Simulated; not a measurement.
The calculation's input:

```
crystal:
  lattice:
    - [2.7369678024, 0.0, 0.0]
    - [-1.3684839012, 2.3702836462, 0.0]
    - [0.0, 0.0, 23.9388994111]
  atoms:
    - { symbol: Ir, position: [0.6666666667, 0.3333333333, 0.3132976112] }
    - { symbol: Ir, position: [0.3333333333, 0.6666666667, 0.4066488056] }
    - { symbol: Ir, position: [0.0, 0.0, 0.5] }
    - { symbol: Ir, position: [0.6666666667, 0.3333333333, 0.5933511944] }
    - { symbol: Ir, position: [0.3333333333, 0.6666666667, 0.6867023888] }
basis:
  ecutwfc: 420
kpoints:
  mp_grid: { grid: [15, 15, 1] }
hamiltonian:
  xc: pbe
scf:
  occupations: { method: gaussian, width: 0.1 }
output:
  forces: true
  eigenvalues: true
  write_density: true
  write_potential: true
  elf: true
  volumetric_format: npy
relax:
  adjacent_minimum: "off"
  f_tol: 0.02
  max_steps: 60
efield:
  axis: 3
  dipole_correction: true
  ramp_width: 0.04
```

Launched as:

```sh
dft run input.yaml --threads 1 --pin off --max-ram 2560MiB --backend cpu --events-out ev --progress --plain --runs-dir out
```

The fields are those of the run's last geometry, not of the input's.

Computed without spin polarisation.

Method: DFT PBE, scalar-relativistic, plane waves, PAW.

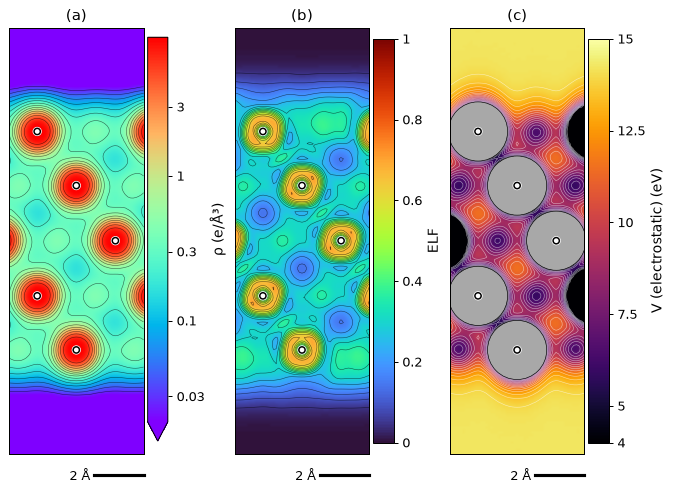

Ir (slab). (a) valence electron density; (b) ELF; (c) electrostatic potential (local pseudopotential plus Hartree) felt by an electron on the (110) plane of the calculation cell, a cut from vacuum to vacuum. Circles mark the nuclei in the plane (Ir). Grey discs cover the atomic cores in the potential map.

Read the bonding off the picture.

Answer. The section cuts through Ir sites.
Ir–Ir (2.70 Å): the density is about 0.47 e/Å³ at the midpoint; the ELF is about 0.35 at the midpoint.
The density dies away to nearly zero in the vacuum.
The features right at Ir lie inside the PAW spheres, where the map follows smoothed inner orbitals and isn't to be read closely.
Outside the cores the potential energy rises away from the atoms and is highest in the vacuum; its zero is arbitrary.

Does the calculation give a band gap?

Answer. It has no gap at the Fermi level in this calculation.

Timing: the PBE relaxation behind this (5 atoms in its input) took 1.8 min on one thread of Intel Xeon Platinum 8488C (Sapphire Rapids), with a peak memory of 0.5 GiB. The host was shared, so the time is rough. The program was a development build.
